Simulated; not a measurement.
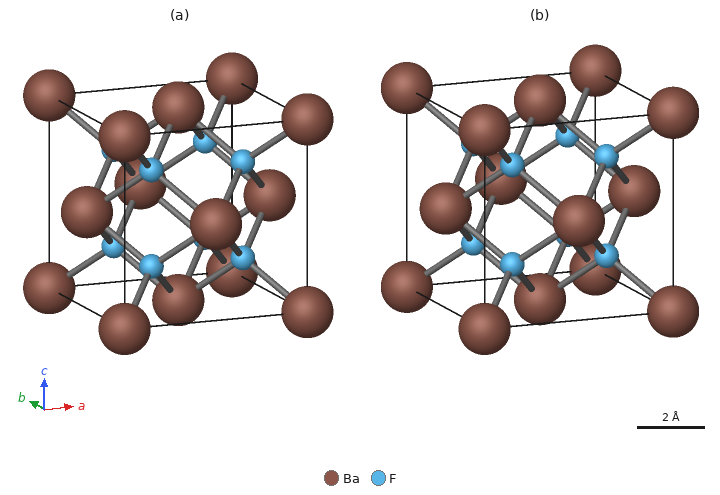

Left: a symmetric starting cell of BaF₂ (made from another compound by putting Ba in place of Ca). Right: the same structure after one change, at the same scale. A ball-and-stick model of the conventional cell (4 times the calculation's cell), seen slightly off an axis. Lengths and directions refer to the drawn axes.

The calculation used an electronic-structure code, DFT PBE, scalar-relativistic, plane waves, PAW. Settings: plane-wave cutoff 420 eV; k-point mesh 6 × 6 × 6; occupations gaussian; smearing width 0.02 eV; no spin polarisation.

### What was changed?

All lengths are scaled by +3.1 % (volume +9.7 %), the atoms keeping their fractional coordinates. No relaxation follows. The starting cell wasn't computed here and needn't be at equilibrium, so the pressure needn't be due to the change alone.

### And its effect?

Near-neighbour distances before and after: Ba–F 2.556 → 2.636 Å. The space group stays Fm-3m (No. 225). The pressure is 5.0 GPa (not all of it need come from the change, since the unchanged cell can be under pressure at this level too). All forces vanish by symmetry.

Run time: the PBE single point behind this (3 atoms in its input) took 2.6 s (wall time) on one thread (processor not recorded). The command was `dft run input.yaml --threads 1 --pin off --max-ram 1331MiB --backend cpu --events-out ev --progress --plain --runs-dir out`. The program was a development build.
